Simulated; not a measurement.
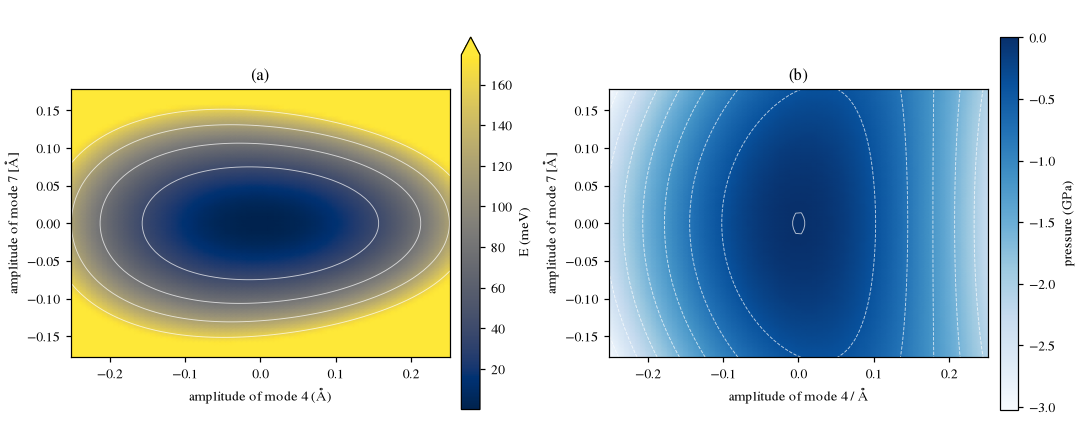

SnO₂ (P4_2/mnm, No. 136; 6 atoms in the cell). The energy is mapped over two normal modes frozen in (zone-centre modes of the 6-atom cell of this scan). The first coordinate is: amplitude of mode 4 (110 cm⁻¹), largest displacement; the second: amplitude of mode 7 (220 cm⁻¹), largest displacement. Nothing is relaxed (the cell and all other modes fixed). Grid: 7 × 7 points; 34 points were computed and 15 follow by symmetry. Points are written as (first, second). Energies: meV per cell, counted from the lowest grid point. Computed with DFT PBE, scalar-relativistic, plane waves, PAW. Settings: cutoff 520 eV, k-mesh 6×6×8 in the order of the run's cell vectors, gaussian smearing 0.05 eV, no spin polarisation.

Panel (a) is the energy; panel (b) is the computed pressure, in GPa.

The picture shows a smooth colour map with a few white contour lines, one colour for all values above the top of the scale. Between grid points the surface is interpolated.

Question: How does the pressure vary over the map, and what is it at the lowest grid point?

Answer: It runs from −3.02 GPa at (−0.252 Å, −0.178 Å) to 0.00 GPa at (0.000 Å, 0.000 Å). At the lowest grid point, (0.000 Å, 0.000 Å), it is 0.00 GPa.

PAW datasets: the set soft_1.

Cost: the run behind this (6 atoms in its input) took 16 min of wall time on 2 threads of Arm Neoverse N1. Command: `dft run input.yaml --threads 2 --pin off --max-ram 4096MiB --backend cpu --events-out ev --progress --plain --runs-dir out`. The host was shared with other jobs. The program was a development build.
